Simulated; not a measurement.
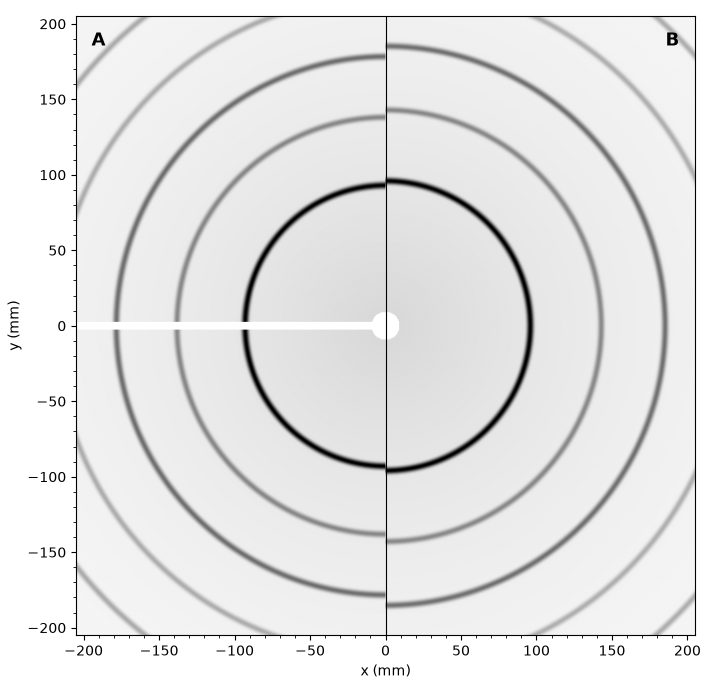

Simulated X-ray powder rings on a flat area detector normal to the beam: λ = 0.7107 Å, sample-to-detector distance 260 mm, axes in mm from the beam centre, for a fine-grained powder without texture. Kinematic intensities with B = 0.8 Å² for all atoms, without absorption; brightness goes as intensity to the power 0.4, clipped at the top. Reflections closer than the ring width show as one ring. The left and right halves show two different samples, each scaled to its strongest ring.

Both are Fe in Im-3m, with cells of different size. Both are input geometries of electronic-structure calculations (not necessarily at equilibrium).

> Which half has the larger cell, and by how much?

Half A: the volume of B is 8.1 % smaller than that of A, and a larger cell draws the rings inwards on average.
A: a = 2.940 Å, b = 2.940 Å, c = 2.940 Å, α = 90.00°, β = 90.00°, γ = 90.00°; 110 at 93.0 mm (d = 2.08 Å), 200 at 138.1 mm (d = 1.470 Å), 211 at 178.3 mm (d = 1.200 Å).
B: a = 2.858 Å, b = 2.858 Å, c = 2.858 Å, α = 90.00°, β = 90.00°, γ = 90.00°; 110 at 95.9 mm (d = 2.02 Å), 200 at 142.9 mm (d = 1.429 Å), 211 at 185.2 mm (d = 1.167 Å).

Run times: of two timed runs behind this (inputs of 2 atoms), the shorter needed 8.5 s of wall time and the longer 14 s, on 2 threads (processor not recorded). The program was a development build.
